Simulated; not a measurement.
System: O, space group R-3m (No. 166).

Starting cell:
```
O
1.0
     1.71350    0.98930    3.82280
    -1.71350    0.98930    3.82280
     0.00000   -1.97860    3.82280
O
2
Direct
  0.05260 0.05260 0.05260
  0.94740 0.94740 0.94740
```

One of the inputs:
```
crystal:
  lattice:
    - [1.4778122444, 0.8532152971, 3.3800423348]
    - [-1.4778122444, 0.8532152971, 3.3800423348]
    - [0.0, -1.7064305942, 3.3800423348]
  atoms:
    - { symbol: O, position: [0.0578695518, 0.0578695518, 0.0578695518], spin: 0.63 }
    - { symbol: O, position: [0.9421304482, 0.9421304482, 0.9421304482], spin: 0.63 }
basis:
  ecutwfc: 500
kpoints:
  mp_grid: { grid: [12, 12, 12] }
hamiltonian:
  xc: r2scan
scf:
  occupations: { method: gaussian, width: 0.02 }
output:
  forces: true
  stress: true
  eigenvalues: true
  populations: true
magnetization:
  spin_polarized: true
relax:
  adjacent_minimum: "off"
  f_tol: 0.008
  max_steps: 50
  cell: { stress_tol: 0.08, p_target: 8.0 }
```

Launched with:
```bash
dft run input.yaml --threads 1 --pin off --max-ram 2560MiB --backend cpu --events-out ev --progress --plain --runs-dir out
```

How it was computed, with an electronic-structure code: volume, enthalpy and cell of a crystal along a series of hydrostatic pressures at zero temperature, keeping its symmetry; changes are against the given cell; the k mesh follows the cell and the gap; plane waves with PAW datasets, Γ-centred k mesh. Level: r2SCAN, collinear spin. The state reached is ferromagnetic.

wave cutoff 500 eV; occupations Gaussian; k mesh at zero pressure 12×12×12; smearing width at zero pressure 0.02 eV.

What does the calculation give for the volume change against applied pressure? The applied pressure takes the values 0, 3, 8, 15 GPa.

The volume change falls from 0.00 % at applied pressure 0 GPa to −46.35 % at 15 GPa.

```json
{"applied pressure (GPa)": "0", "volume change (%)": "0.00"}
{"applied pressure (GPa)": "3", "volume change (%)": "-28.76"}
{"applied pressure (GPa)": "8", "volume change (%)": "-39.50"}
{"applied pressure (GPa)": "15", "volume change (%)": "-46.35"}
```

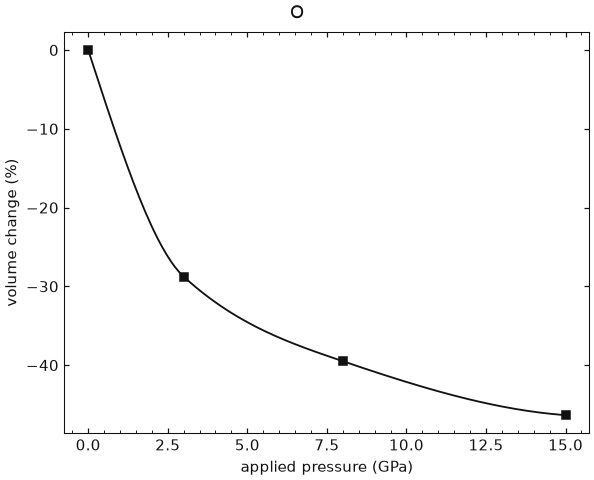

Caveats: a crossing between the sampled k points may be missed; lies under the reference phase in this functional; state may not be the lowest.

Run times: 4 timed runs behind this (inputs of 2 atoms) took 2.3 to 6.3 min of wall time each, on one thread of Arm Neoverse N1 or Arm Neoverse V1. For example: r2SCAN cell relaxation, 2.7 min. The hosts were shared, and the program was a development build.
